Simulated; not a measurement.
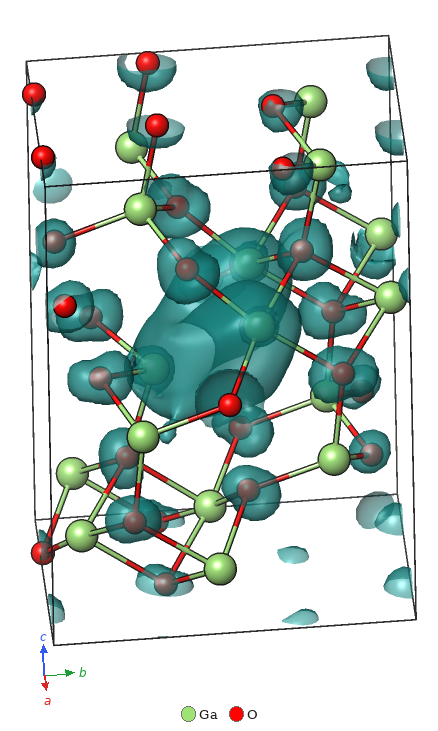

An oxygen vacancy in Ga2O3 (40-site supercell, relaxed). Density of the Kohn–Sham states between +0.91 and +1.76 eV from the Fermi level (set midway between the highest filled and lowest empty level), scaled to one electron: teal surface at 0.006 1/Å³, in the supercell (defect at the centre) seen at an oblique angle.

Host space group C2/m; k mesh 2×2×1, Gaussian smearing of 0.05 eV; spin-polarised. Periodic copies of the defect are only 6.1 Å apart, so its states may overlap. The defect started at one place with small seeded moments; other sites and spin states weren't tried.

Level of theory: DFT PBE, scalar-relativistic, plane waves, PAW.

In a PAW calculation such maps are meaningful between the atoms, not at the nuclei.

Describe this state.

Answer. The summed density of these states is partly localised: about 40 % of it stands above the even share that like atoms far from the site hold, and about 25 % lies on the three atoms within 2.0 Å of the site, out of 39. The largest shares are on one Ga atom 1.5 Å from the site (10 %), two Ga atoms 1.9 Å from the site (15 % together) and one O atom 3.0 Å from the site (under 10 %).
Shares are sums over atomic cells sized by the Bader volumes.
Projected on a minimal set of atomic orbitals, a measure other than the cells, its character is Ga 4s (40 %), Ga 4p (20 %) and O 2s (20 %).
The window holds 2 spin-orbitals, empty.
The perfect supercell's gap on this k mesh is 2.4 eV (semilocal functionals narrow gaps, and a coarse mesh can miss the band edges).

Cost: 4 timed runs behind this (inputs of 39 to 40 atoms) needed 4.1 s to 1.9 min of wall time each, on 4 threads of Intel Xeon Platinum 8488C (Sapphire Rapids). Launch command: `dft run input.yaml --threads 4 --pin off --max-ram 10240MiB --backend cpu --events-out ev --progress --plain --runs-dir out`. The hosts were shared, so the times are rough. The program was a development build.
